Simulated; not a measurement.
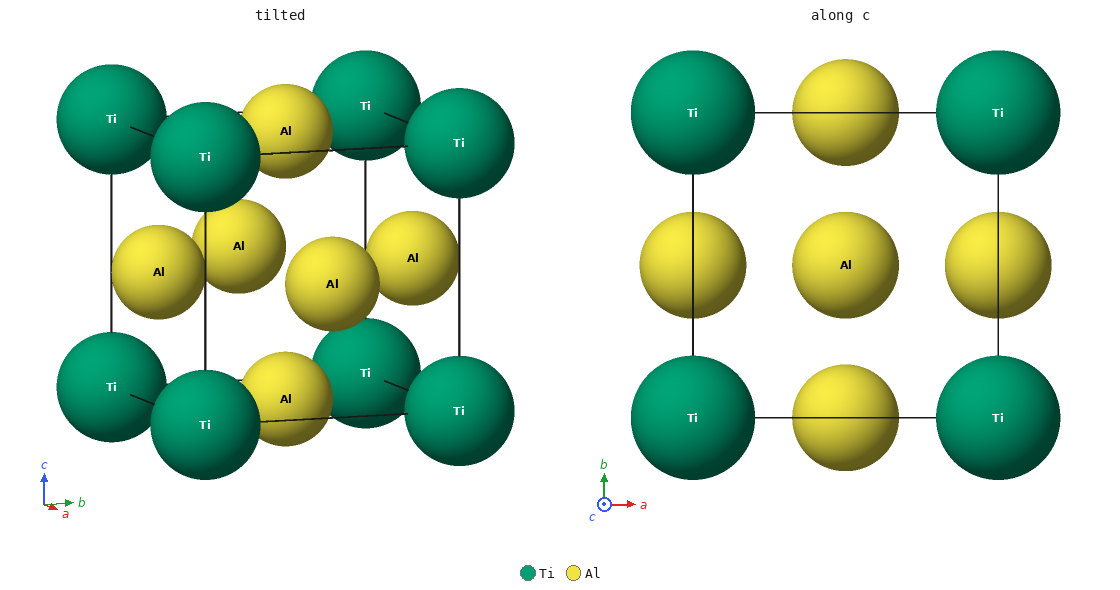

Structure drawing (spheres-only), viewed slightly off an axis and along the c axis. The lines enclose the conventional unit cell; boundary atoms appear with their images.

TiAl$_{3}$, space group Pm-3m (No. 221), a = 4.08 Å, b = 4.08 Å, c = 4.08 Å, α = 90.00°, β = 90.00°, γ = 90.00°.

Electronic-structure method: DFT PBEsol, scalar-relativistic, plane waves, PAW. Parameters: plane waves up to 420 eV, a 10×10×10 mesh of k-points, Gaussian smearing of 0.1 eV, no spin polarisation.

Does it come out as a metal, or with a gap?

Answer. No gap: in this calculation bands cross the Fermi level.

Which way would the volume go on relaxing?

Answer. The computed pressure is -8.8 GPa (stretched: it would shrink).

The structure comes from a structure listed in the Materials Project. The cell was then strained or its atoms displaced on purpose. An electronic-structure calculation with the program was run on it.

At this level of theory the cell isn't at rest (stretched, at -9 GPa), so its distances can differ from those at equilibrium, the more so the softer the solid.

Timing: the PBEsol single point behind this (4 atoms in its input) took 4.7 s on one thread of Intel Xeon Platinum 8259CL (Skylake/Cascade Lake), with a peak memory of 0.41 GiB. The host was shared, so the time is rough. The program was a development build.
